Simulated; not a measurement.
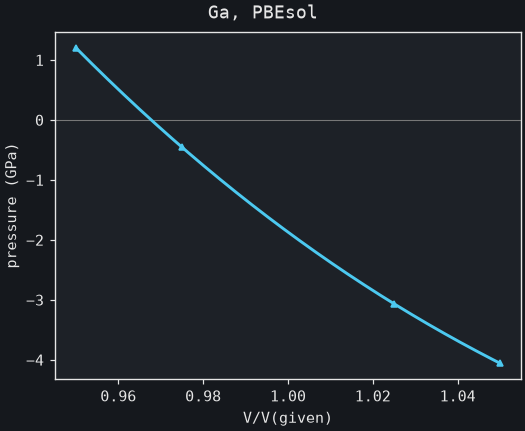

The picture above shows the pressure against V/V(given) for Ga, space group C2/c (No. 15).

Structure:
```yaml
crystal:
  lattice:
    - [1.38300, -4.02650, 0.00000]
    - [1.38300, 4.02650, 0.00000]
    - [-0.11750, 0.00000, 3.32990]
  atoms:
    - { symbol: Ga, position: [0.86900, 0.13100, 0.25000] }
    - { symbol: Ga, position: [0.13100, 0.86900, 0.75000] }
```

Computed with an electronic-structure code: periodic Kohn-Sham DFT of a crystal at fixed atoms, scaled to the stated factor times the given cell; pressure positive in compression. Level: PBEsol.

| setting | value |
| --- | --- |
| method | frozen-core PAW |
| relativity | scalar |
| k mesh | 14×14×11 |
| occupations | Fermi–Dirac |
| smearing width | 0.03 eV |
| wave cutoff | 420 eV |
| PAW set | soft_2 |

V(given) is 18.54 Å³/atom.

From this curve and the settings, what does the calculation give for the largest field gradient Vzz at the same points?

The largest field gradient Vzz falls from 2.799 1e21 V/m² at V/V(given) 0.950 to 2.444 1e21 V/m² at 1.050.

| V/V(given) | largest field gradient Vzz (1e21 V/m²) |
| --- | --- |
| 0.950 | 2.799 |
| 0.975 | 2.704 |
| 1.025 | 2.524 |
| 1.050 | 2.444 |

Caveats: PAW files made with PBE; no gap: field gradients move with the k mesh; the atomic fractions, and in a volume scan the shape, are frozen while scaling, which makes layered, chain and framework solids too stiff.

Cost: 4 timed runs behind this (inputs of 2 atoms) took 17 to 23 s of wall time each, on one thread of Arm Neoverse V2. Launch command: `dft run input.yaml --threads 1 --pin off --max-ram 3072MiB --backend cpu --events-out ev --progress --plain --runs-dir out`. The hosts were shared, so the times are rough. The program was a development build.
